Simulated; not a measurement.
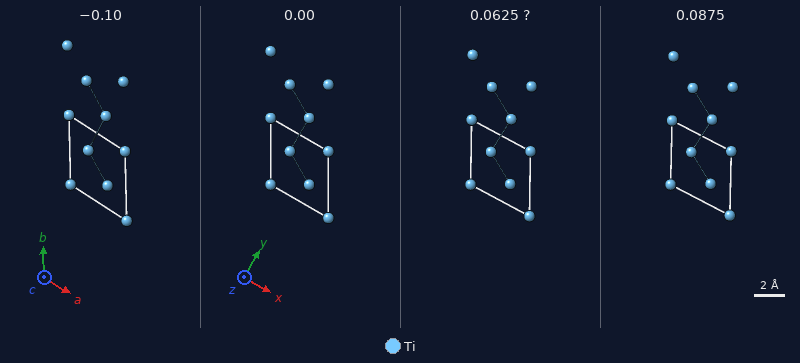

Crystalline Ti (P6/mmm): the cell is strained in shear in the xy plane, with the atoms kept at their fractional coordinates. x, y and z are the Cartesian axes of the input. Style: ball-and-stick. Shown: the cell of the calculation, repeated 1 × 2 × 3 with one cell outlined, along the c axis.

The calculation used an electronic-structure code, DFT PBEsol, scalar-relativistic, plane waves, PAW. (plane-wave cutoff 420 eV; k-point mesh 12 × 12 × 18; occupations gaussian; smearing width 0.15 eV; no spin polarisation). Energies (free energies at the smearing named) are counted from the relaxed crystal.

```json
{"engineering shear strain": "−0.1000", "ΔE (meV/atom)": "29.2"}
{"engineering shear strain": "−0.0500", "ΔE (meV/atom)": "7.5"}
{"engineering shear strain": "0.0000", "ΔE (meV/atom)": "0.0"}
{"engineering shear strain": "0.0125", "ΔE (meV/atom)": "0.5"}
{"engineering shear strain": "0.0250", "ΔE (meV/atom)": "1.9"}
{"engineering shear strain": "0.0375", "ΔE (meV/atom)": "4.3"}
{"engineering shear strain": "0.0625", "ΔE (meV/atom)": "?"}
{"engineering shear strain": "0.0750", "ΔE (meV/atom)": "16.7"}
{"engineering shear strain": "0.0875", "ΔE (meV/atom)": "22.5"}
```

Q: Estimate the missing energy from the other rows, and compare with the calculation.

A: A straight line between the two neighbours gives 12.6 meV/atom. A cubic through the four nearest rows (0.0250, 0.0375, 0.0750, 0.0875) gives, with Lagrange weights, (−0.2000)(1.9) + (0.5000)(4.3) + (1.0000)(16.7) + (−0.3000)(22.5) = 11.7 meV/atom. The calculation gives 11.7 meV/atom, so the cubic is right to the digits shown and the straight line 0.9 meV/atom too high, as the curve bends upwards here.

The whole profile:

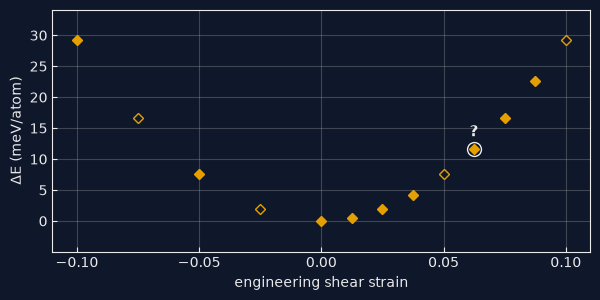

Run times: 9 of the runs behind this (PBEsol single point; inputs of 3 atoms) took 12 to 37 s of wall time each (median 32 s), on one thread of Intel Xeon Platinum 8488C (Sapphire Rapids). Launch command: `dft run input.yaml --threads 1 --pin off --max-ram 2560MiB --backend cpu --events-out ev --progress --plain --runs-dir out`. The hosts were shared with other jobs. The program was a development build.
